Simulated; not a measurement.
AgPt: several calculations on one system

**1. Relaxation**

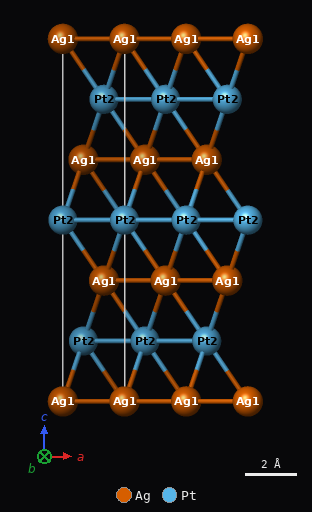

Crystalline AgPt (set up in R-3m), before the relaxation. Style: ball-and-stick. Shown: the conventional cell (3 times the calculation's cell), repeated 3 × 1 × 1 with one cell outlined, along the b axis. Lengths and directions refer to the drawn axes.

All numbers below come from DFT PBE, scalar-relativistic, plane waves, PAW.

Input
```yaml
crystal:
  lattice:
    - [1.3976728764, 0.8069468114, 4.7464981863]
    - [-1.3976728764, 0.8069468114, 4.7464981863]
    - [0.0, -1.6138936228, 4.7464981863]
  atoms:
    - { symbol: Ag, position: [0.0, 0.0, 0.0] }
    - { symbol: Pt, position: [0.5, 0.5, 0.5] }
basis:
  ecutwfc: 420
kpoints:
  mp_grid: { grid: [18, 18, 18] }
hamiltonian:
  xc: pbe
scf:
  occupations: { method: gaussian, width: 0.1 }
output:
  forces: true
  stress: true
  eigenvalues: true
relax:
  adjacent_minimum: "off"
  f_tol: 0.005
  max_steps: 80
  cell: { stress_tol: 0.05 }
```

Where does the relaxation end?

The energy falls by 4.2 meV per atom in 2 accepted moves (4 points after the start). All forces vanish by symmetry, so only the cell relaxes. The pressure goes from 3.86 to −0.02 GPa. The line search rejected the trial step at point 1 of the run, counted from 0. The SCF was repeated once at an unchanged geometry on a basis and grid sized afresh for the cell, which shifted the energy by 0.2 meV per atom at most. The atoms keep their places relative to the cell (all moves are under 0.005 Å). Cell: a = b 2.795 → 2.814 Å (+0.7 %), c 14.239 → 14.365 Å (+0.9 %). Volume +2.3 %. Some distances before and after: Ag1–Pt2 2.870 → 2.893 Å, Pt2–Pt2 2.795 → 2.814 Å, Ag1–Ag1 2.795 → 2.814 Å. The space group stays R-3m (No. 166). The run took of the order of 110 core-seconds on a shared host.

After the run, drawn alike:

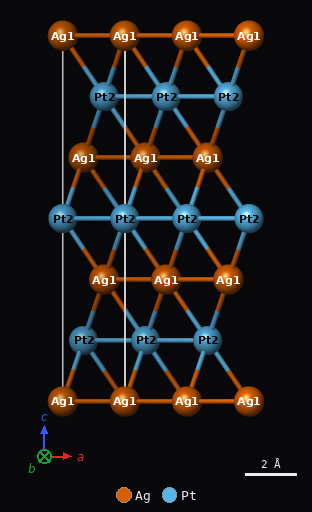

**2. A change**

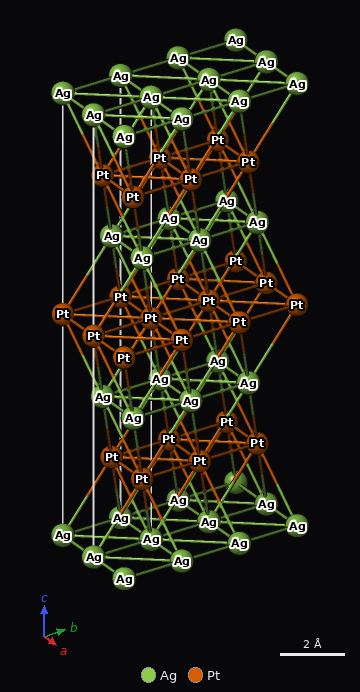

The starting point is a crystal of AgPt (set up in R-3m). Style: ball-and-stick. Shown: the conventional cell (3 times the calculation's cell), repeated 2 × 3 × 1 with one cell outlined, slightly off an axis. Lengths and directions refer to the drawn axes.

Theory: DFT PBE, scalar-relativistic, plane waves, PAW. Set-up: plane-wave cutoff 420 eV; k-point mesh 18 × 18 × 18; occupations gaussian; smearing width 0.1 eV; no spin polarisation.

The variant: The crystal is put under a hydrostatic pressure of 10 GPa. Cell and atoms are relaxed at that pressure.

Question: What does the calculation give for the changed structure?

Answer: The drawn cell changes as follows: a = b 2.814 → 2.771 Å (−1.6 %), c 14.365 → 14.058 Å (−2.1 %); the volume changes by −5.2 %. The atoms keep their places relative to the cell (all moves are under 0.005 Å). Some distances before and after: Ag–Pt 2.893 → 2.837 Å, Pt–Pt 2.814 → 2.771 Å, Ag–Ag 2.814 → 2.771 Å. The space group stays R-3m (No. 166). The energy rises by 24.7 meV per atom. The pressure goes from 0.0 to 10.0 GPa.

Drawn alike, the variant:

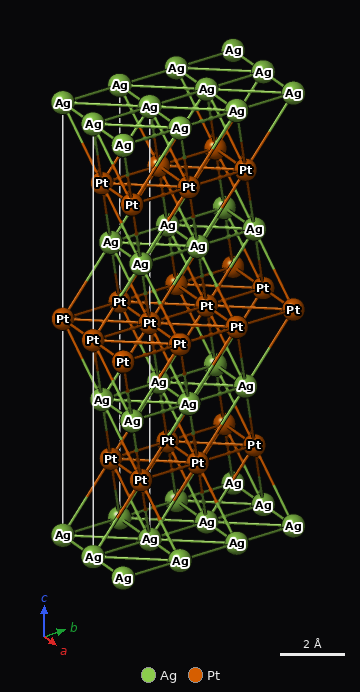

**3. Series**

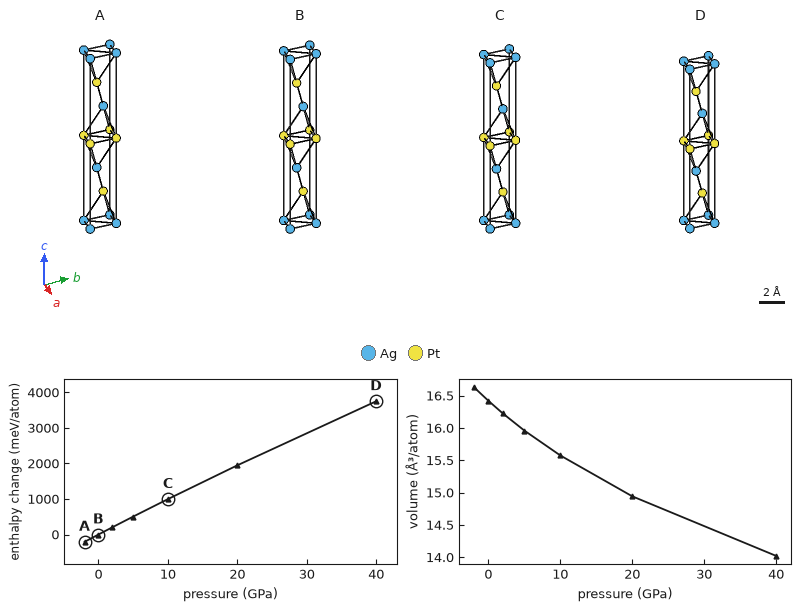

Members of a series of calculations on solid AgPt (set up in R-3m), marked on the first curve. The picture is a ball-and-stick view of the conventional cell (3 times the calculation's cell), seen slightly off an axis. Lengths and directions refer to the drawn axes.

Level of theory: DFT PBE, scalar-relativistic, plane waves, PAW. Set-up: plane-wave cutoff 420 eV; k-point mesh 18 × 18 × 18; occupations gaussian; smearing width 0.1 eV; no spin polarisation.

Q: Describe the series.

A: The structure is relaxed at several pressures. A (pressure −2.0 GPa): enthalpy change −206 meV/atom, volume 16.63 Å³ per atom. B (pressure 0.0 GPa): enthalpy change 0.0 meV/atom, volume 16.42 Å³ per atom. C (pressure 10.0 GPa): enthalpy change 997 meV/atom, volume 15.58 Å³ per atom. D (pressure 40.0 GPa): enthalpy change 3753 meV/atom, volume 14.02 Å³ per atom. The rest compares A with D. The volume changes by −15.7 %, with a = b 2.825 → 2.683 Å (−5.0 %), c 14.437 → 13.493 Å (−6.5 %). Near-neighbour distances before and after: Ag–Pt 2.907 → 2.731 Å, Pt–Pt 2.825 → 2.683 Å, Ag–Ag 2.825 → 2.683 Å.
